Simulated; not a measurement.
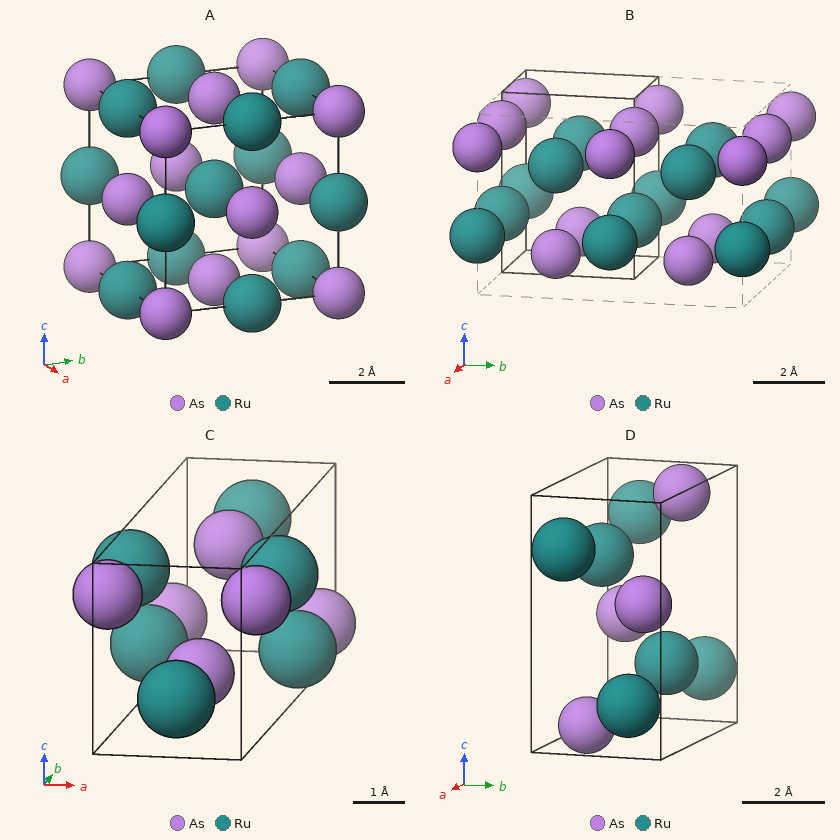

Four structures of AsRu, each relaxed to rest (conventional cells in solid outline, small ones repeated, each panel with its own scale). Method: DFT PBE, scalar-relativistic, plane waves, PAW, without spin polarisation.

> Give the type and space group of each panel.

A: rock salt (NaCl type), Fm-3m; B: 4 atoms a cell on a primitive orthorhombic lattice, Pmmn; C: 8 atoms a cell on a base-centred orthorhombic lattice, Cmcm; D: 8 atoms a cell on a primitive orthorhombic lattice, Pnma.

> Rank them by energy, lowest first.

D, then B (+167 meV/atom), C (+244 meV/atom) and A (+583 meV/atom), energies at zero smearing.

> Collect the results in a table.

| panel | structure | E − E(lowest) (meV/atom) | volume (Å³/atom) | gap (eV) |
| --- | --- | --- | --- | --- |
| D | Pnma | 0 | 15.5 | metal |
| B | Pmmn | 167 | 15.0 | metal |
| C | Cmcm | 244 | 15.2 | metal |
| A | Fm-3m | 583 | 16.3 | metal |

Some of these may be structure types tried for this composition rather than known phases, and the most stable form need not be among them. Gaps are taken on the k-mesh or band path of each run.

Run times: 4 timed runs behind this (PBE cell relaxation; inputs of 2 to 8 atoms) took 9.5 s to 6.5 min of wall time each, on one thread of various AMD EPYC, Arm Neoverse and Intel Xeon processors. The hosts were shared with other jobs. The program was a development build.
